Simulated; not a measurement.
System: LaSBr.

The calculation's input:

```
crystal:
  lattice:
    - [6.8906071712, 0.0, -0.0277670238]
    - [0.0, 7.00041446, 0.0]
    - [-1.1494748718, 0.0, 6.8066521569]
  atoms:
    - { symbol: Br, position: [0.9187337126, 0.3757921559, 0.7023171831] }
    - { symbol: Br, position: [0.0812662874, 0.6242078441, 0.2976828169] }
    - { symbol: Br, position: [0.0812662874, 0.8757921559, 0.7976828169] }
    - { symbol: Br, position: [0.9187337126, 0.1242078441, 0.2023171831] }
    - { symbol: La, position: [0.6788436934, 0.0377370265, 0.7910862774] }
    - { symbol: La, position: [0.3211563066, 0.9622629735, 0.2089137226] }
    - { symbol: La, position: [0.3211563066, 0.5377370265, 0.7089137226] }
    - { symbol: La, position: [0.6788436934, 0.4622629735, 0.2910862774] }
    - { symbol: S, position: [0.4416282997, 0.2601780948, 0.9913022636] }
    - { symbol: S, position: [0.5583717003, 0.7398219052, 0.0086977364] }
    - { symbol: S, position: [0.5583717003, 0.7601780948, 0.5086977364] }
    - { symbol: S, position: [0.4416282997, 0.2398219052, 0.4913022636] }
basis:
  ecutwfc: 420
kpoints:
  mp_grid: { grid: [4, 4, 4] }
hamiltonian:
  xc: pbesol
scf:
  occupations: { method: gaussian, width: 0.02 }
output:
  forces: true
  stress: true
  eigenvalues: true
  write_density: true
  write_potential: true
  elf: true
  volumetric_format: npy
relax:
  adjacent_minimum: "off"
  f_tol: 0.01
  max_steps: 50
  cell: { stress_tol: 0.1 }
```

Launched as:

```sh
dft run input.yaml --threads 8 --pin off --max-ram 14336MiB --backend cpu --events-out ev --progress --plain --runs-dir out
```

Below, planes, directions and counts refer to the conventional cell (a = 7.12 Å, b = 7.11 Å, c = 6.96 Å, α = 90.00°, β = 100.18°, γ = 90.00°).

The fields are those of the run's last geometry, not of the input's.

Space group P2₁/c.

All numbers below come from DFT PBEsol, scalar-relativistic, plane waves, PAW.

> What can the converged valence pseudo-density and electron localisation function tell about the bonding?

La–S (2.82 Å): the density is about 0.32 e/Å³ at the midpoint; the ELF peaks at about 0.85 in the valence shell of S, 0.8 Å from its nucleus, and drops to about 0.25 between the two atoms (a closed-shell, largely ionic contact).
La–Br (3.05 Å): ρ at the midpoint is about 0.22 e/Å³; the ELF is about 0.20 at the midpoint: a largely ionic contact.
La–Br (3.09 Å): the density is about 0.2 e/Å³ at the midpoint; the ELF is about 0.20 at the midpoint; a closed-shell, largely ionic contact.

> Metal or insulator at this level of theory?

It is gapped, with a Kohn–Sham gap of 2.6 eV on the k-point mesh, an upper bound to the gap of this method.

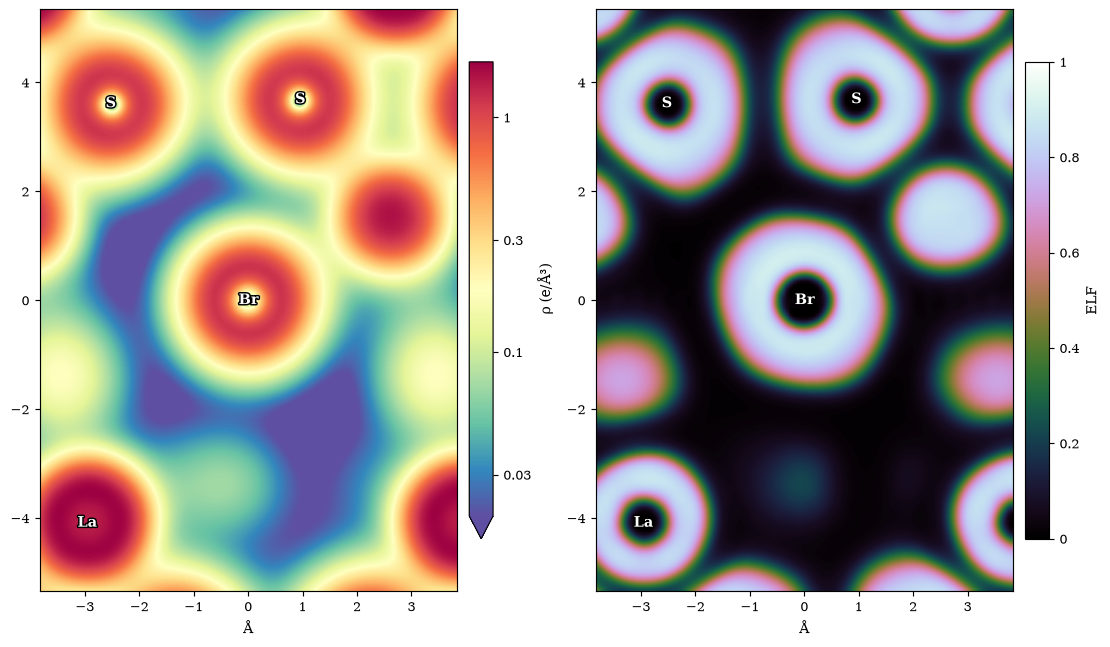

Computed valence pseudo-density and electron localisation function on the (110) plane of the conventional cell, in this order. Atoms just off the plane (La, 0.7 Å away) can leave unmarked features too.

The density is the valence pseudo-density of a PAW calculation; it isn't the true density close to the nuclei.

Cost: the PBEsol cell relaxation behind this (12 atoms in its input) took 30 s on 8 threads of AMD EPYC 9R45 (Zen 5), with a peak memory of 1.7 GiB. The host was shared with other jobs. The program was a development build.
